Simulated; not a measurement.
**Zn16SeS15 (cell with a defect): density, localisation and related maps**

```
Zn Se S
1.0
    -5.35615   -5.35615    5.35615
     5.35615    5.35615    5.35615
    -5.35615    5.35615   -5.35615
Zn Se S
16 1 15
Direct
  0.25945 0.50945 0.25945
  0.49907 0.50058 0.00000
  0.25058 0.74907 0.00000
  0.74942 0.49849 0.74942
  0.50093 0.75093 0.75151
  0.24849 0.99942 0.74942
  0.00000 0.50058 0.49907
  0.75151 0.75093 0.50093
  0.50093 0.00151 0.50093
  0.25058 0.25000 0.49907
  0.00000 0.74907 0.25058
  0.74942 0.99942 0.24849
  0.49907 0.25000 0.25058
  0.00000 0.99055 0.00000
  0.74055 0.25000 0.00000
  0.00000 0.25000 0.74055
  0.00000 0.25000 0.00000
  0.25152 0.25000 0.74877
  0.00000 0.50152 0.74877
  0.50000 0.25000 0.50000
  0.25123 0.50123 0.50275
  0.00000 0.75000 0.50000
  0.74877 0.25000 0.25152
  0.50275 0.50123 0.25123
  0.25123 0.75275 0.25123
  0.00000 0.99877 0.25152
  0.74877 0.50152 0.00000
  0.50000 0.75000 0.00000
  0.25152 0.99877 0.00000
  0.74848 0.74725 0.74848
  0.49725 0.99848 0.74848
  0.74848 0.99848 0.49725
```

These are results of an electronic-structure code, DFT PBEsol, scalar-relativistic, plane waves, PAW, not measurements.

In a PAW calculation such maps are meaningful between the atoms, not at the nuclei.

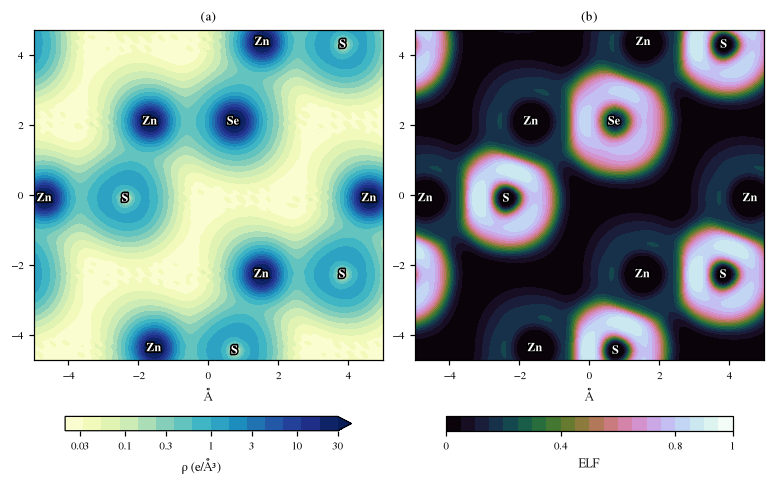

Figure 1. (a) valence pseudo-density; (b) electron localisation function on the (011̄) plane of the calculation cell.

> Read the bonding off the picture.

The section cuts through Zn, Se and S sites. Zn–S (2.31 Å): ρ at the midpoint is about 0.52 e/Å³; the ELF peaks at about 0.90 in the valence shell of S, 0.9 Å from its nucleus, and is about 0.55 at the midpoint. Zn–Se (2.41 Å): ρ is about 0.5 e/Å³ halfway; the ELF is about 0.60 at the midpoint. The density dies away to nearly zero in the voids.

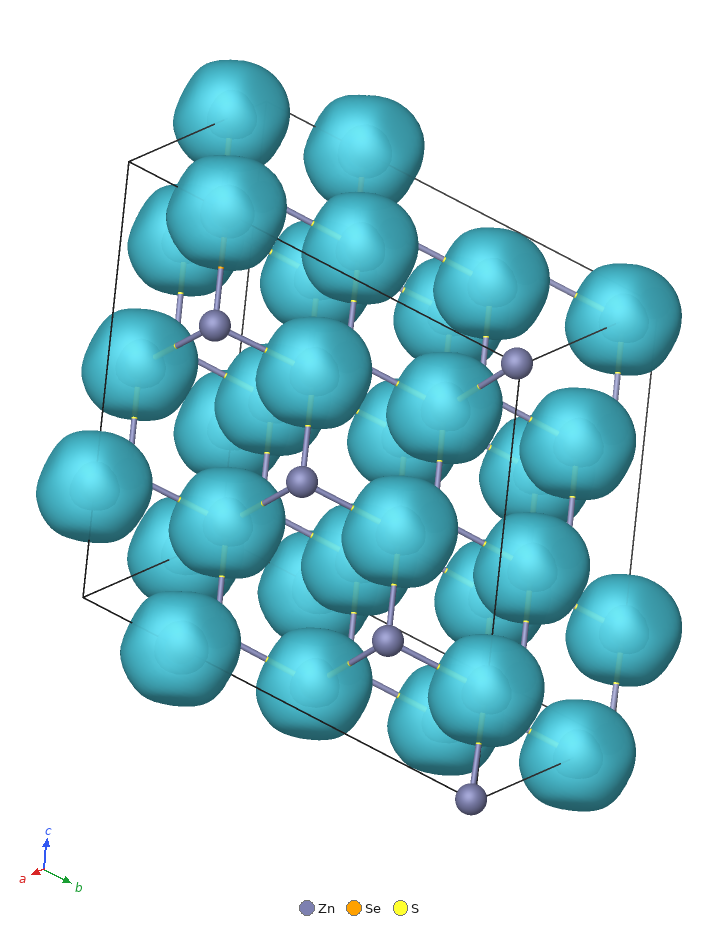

Figure 2. Isosurface of the electron localisation function at 0.65 (cyan), seen slightly off an axis. Core shells and regions of very low density are left out. Sticks mark near contacts.

> What do the ELF domains correspond to?

The surface consists of 15 regions wrapped around S (the valence shell of each) and one region wrapped around Se (its valence shell), counted in one cell of 32 atoms. Any copies at cell faces, edges or corners count once.

> Does the calculation give a band gap?

It is gapped, with a Kohn–Sham gap of 3.7 eV at the computed k-points, an upper bound to the gap of this method.

The PBEsol relaxation behind this (32 atoms in its input) took 29 s on 8 threads of Arm Neoverse V1, with a peak memory of 1.5 GiB. The command was `dft run input.yaml --threads 8 --pin off --max-ram 16384MiB --backend cpu --events-out ev --progress --plain --runs-dir out`. The host was shared with other jobs. The program was a development build.
